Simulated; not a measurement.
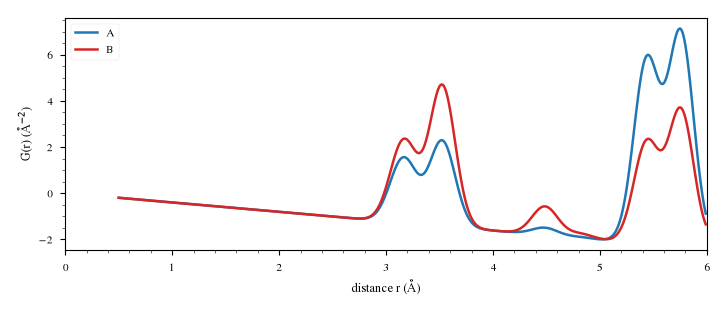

Two calculated pair distribution functions of the same structure of Na3Bi, one with X-ray weights (atomic numbers) and one with neutron weights (tabulated coherent scattering lengths, natural isotope mix where the element has one), both with peak width σ = 0.12 Å. Basis of the simulation: the end point of a relaxation with DFT, PAW plane waves, r2scan.

```
Bi Na
1.0
     5.44432    0.00000    0.00000
    -2.72216    4.71492    0.00000
     0.00000    0.00000    9.64847
Bi Na
2 6
Direct
  0.33333 0.66667 0.25000
  0.66667 0.33333 0.75000
  0.00000 0.00000 0.25000
  0.00000 0.00000 0.75000
  0.33333 0.66667 0.58300
  0.66667 0.33333 0.08300
  0.33333 0.66667 0.91700
  0.66667 0.33333 0.41700
```

Tell the X-ray curve from the neutron curve.

Curve B is the neutron PDF and A the X-ray PDF. The weight that changes most is that of Bi–Bi (first at 5.44 Å): 0.51 for X-rays, 0.19 for neutrons.

Give the weight with which each partial g(r) enters the total (Faber–Ziman weights, summing to 1).

```tsv
pair	X-ray	neutron
Bi–Bi	0.51	0.19
Bi–Na	0.41	0.49
Na–Na	0.08	0.31
```

Scattering lengths used: Bi 8.53 fm, Na 3.63 fm.

The run behind this (8 atoms in its input) took 49 s of wall time on 2 threads (processor not recorded). Launch command: `dft run input.yaml --threads 2 --pin off --max-ram 2560MiB --backend cpu --events-out ev --progress --plain --runs-dir out`. The program was a development build.
